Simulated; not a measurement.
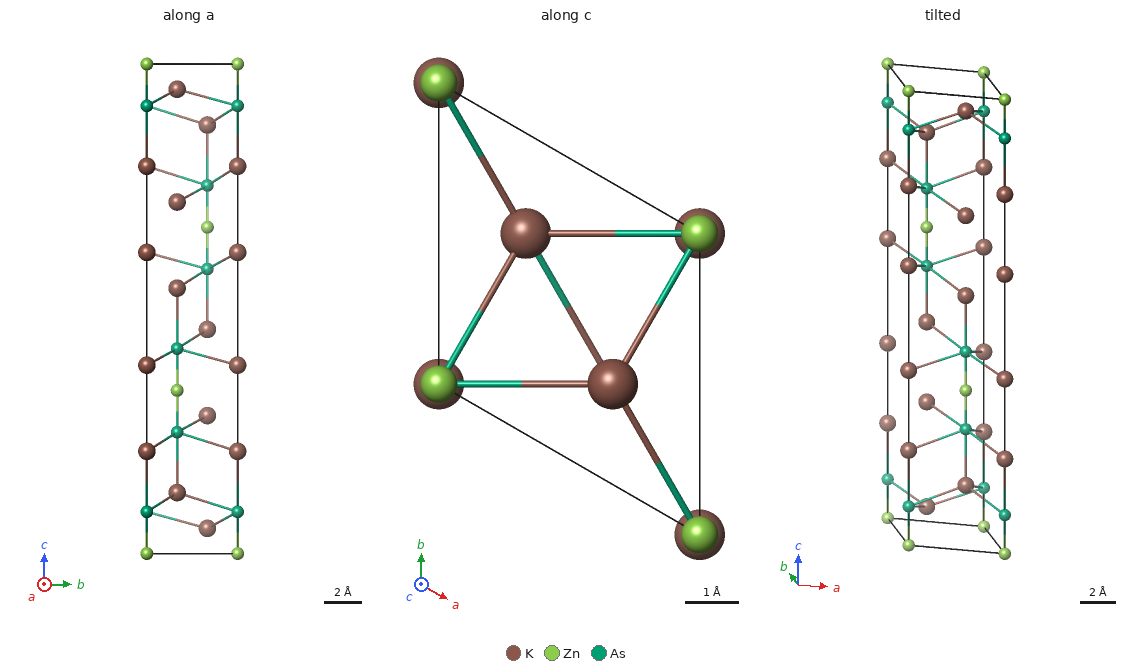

Ball-and-stick representation of a periodic structure, projected along the a axis, along the c axis and slightly off an axis. The frame is the conventional unit cell; atoms at its boundary are shown with their periodic copies.

Contacts drawn as bonds: As–K up to 4.19 Å, As–Zn up to 2.90 Å (cut-off distances).

Q: Formula?

A: K₄ZnAs₂. The cell holds 12 K, 3 Zn, 6 As, counting shared atoms by their share.

Q: What surrounds each Zn atom?

A: Two As in a linear arrangement at about 2.3 Å.

Q: What extended units do the bonds make?

A: With all bonds counted the structure is a three-dimensional framework. Leaving out the bonds to K, what remains is separate ZnAs2 groups.

The geometry is that of a measured structure from the Crystallography Open Database, scaled to 101.4 % of the listed volume, without relaxation. The program was used for an electronic-structure calculation on it.

Cost: the run behind this (7 atoms in its input) took 97 s on one thread (processor not recorded). The program was a development build.
